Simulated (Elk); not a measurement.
Structure data:

```
Te Pb
1.0
     6.62992    0.00000    0.00000
     0.00000    6.62992    0.00000
     0.00000    0.00000    6.62992
Te Pb
4 4
Direct
  0.50000 0.00000 0.00000
  0.50000 0.50000 0.50000
  0.00000 0.00000 0.50000
  0.00000 0.50000 0.00000
  0.00000 0.00000 0.00000
  0.00000 0.50000 0.50000
  0.50000 0.00000 0.50000
  0.50000 0.50000 0.00000
```

### Describe what this structure looks like.

The formula is TePb. Space group: Fm-3m (No. 225). Lattice: face-centred cubic. This arrangement goes by the name rock salt (NaCl type). Counting shared atoms by their share gives 4 Te, 4 Pb, or 8 atoms. The polyhedra are PbTe6 octahedra; they share corners and edges. Te bonds to six Pb in an octahedral arrangement at 3.31 Å. The Pb atoms are each bonded to six Te in an octahedral arrangement at 3.31 Å. The bonds build a three-dimensional framework.

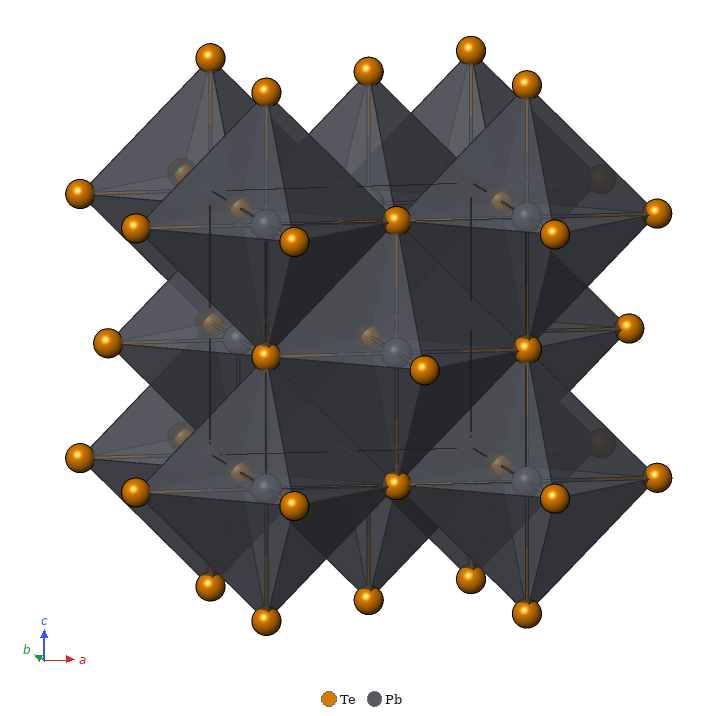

The figure gives a polyhedral picture of the atoms, viewed slightly off an axis. The wireframe shows the conventional unit cell. Some neighbours outside the box are added. Colours: tellurium orange, lead dark grey.

The cell started as a structure as deposited in the Crystallography Open Database. The cell was then strained or its atoms displaced on purpose. Elk was used for an electronic-structure calculation on it.

Cost: the Elk run behind this (2 atoms in its input) took 24 s of wall time on one thread (processor not recorded). The command was `OMP_NUM_THREADS=1 elk`.
